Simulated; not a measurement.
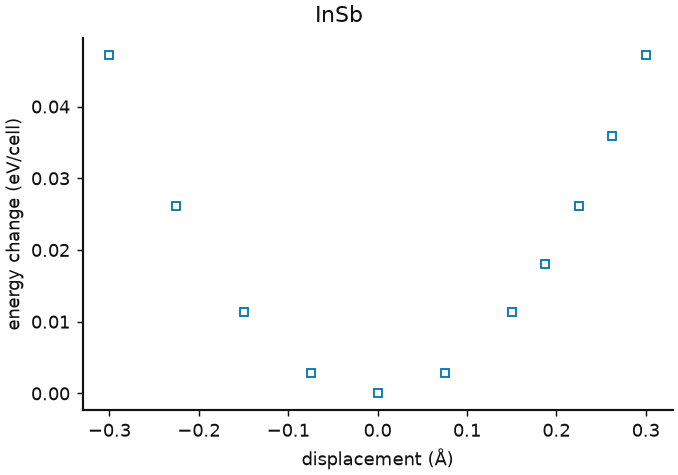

The plot gives the computed energy change against displacement for InSb, space group Pm-3m (No. 221).

The given structure:
```xyz
2
Lattice="3.8077 0.0000 0.0000 0.0000 3.8077 0.0000 0.0000 0.0000 3.8077" Properties=species:S:1:pos:R:3 pbc="T T T"
In    0.0000    0.0000    0.0000
Sb    1.9038    1.9038    1.9038
```

Computed with an electronic-structure code: all atoms of one element of a crystal moved along a line, all else fixed, by plane-wave density functional theory with PAW datasets, free energies less that of the undisturbed cell; scalar-relativistic. Level: PBEsol, no spin polarisation.

- wave cutoff: 420 eV
- k mesh: 12×12×12
- occupations: Gaussian
- smearing width: 0.15 eV
- k shift: (0, 0, 0) (mesh steps)
- start: as given
- moved element: In
- direction: (0, 1, 0) (Cartesian unit vector)

The points at displacement −0.225, −0.075, 0.15 and 0.3 follow from computed ones by symmetry.

**Is the given structure stable along this path?**

Yes: the energy rises on both sides of the starting structure, which is therefore a minimum along this path.

**What does the calculation give for the harmonic force constant k (E = k x²/2 near the start)?**

0.998 eV/Å².

Note: reference crystal is not relaxed.

Cost: 7 of the runs behind this (PBEsol single point; inputs of 2 atoms) took 2.5 to 7.6 s of wall time each (median 7.4 s), on one thread (processor not recorded). The program was a development build.
